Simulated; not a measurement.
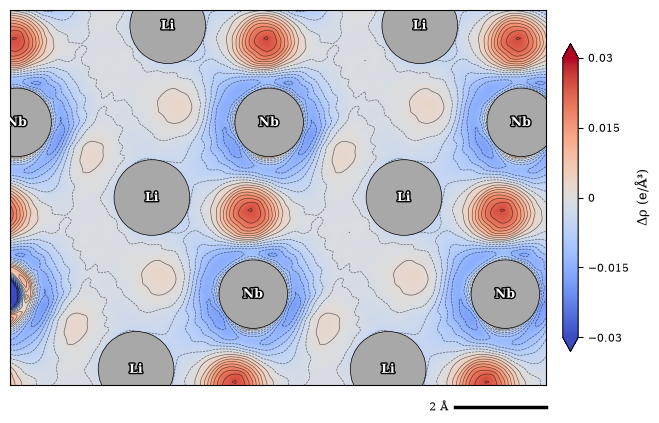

LiNbO$_{3}$. Difference of the valence pseudo-densities of two functionals at the same geometry, on the (11̄0) plane of the calculation cell: one of PBEsol and r2SCAN less the other.

Both computed with an electronic-structure code (plane waves, PAW), on the same k-point mesh. Grey discs cover the atomic cores.

Question: Which was subtracted from which, and what does the map show?

Answer: It is r2SCAN less PBEsol. Against PBEsol, r2SCAN gives less density around Nb (−0.010 e/Å³ on average at 1.1 Å from the nucleus).

Timing: of two timed runs behind this, the shorter needed 49 s of wall time and the longer 64 s, on 2 threads of Intel Xeon 6975P-C (Granite Rapids). Shared hosts; development build.
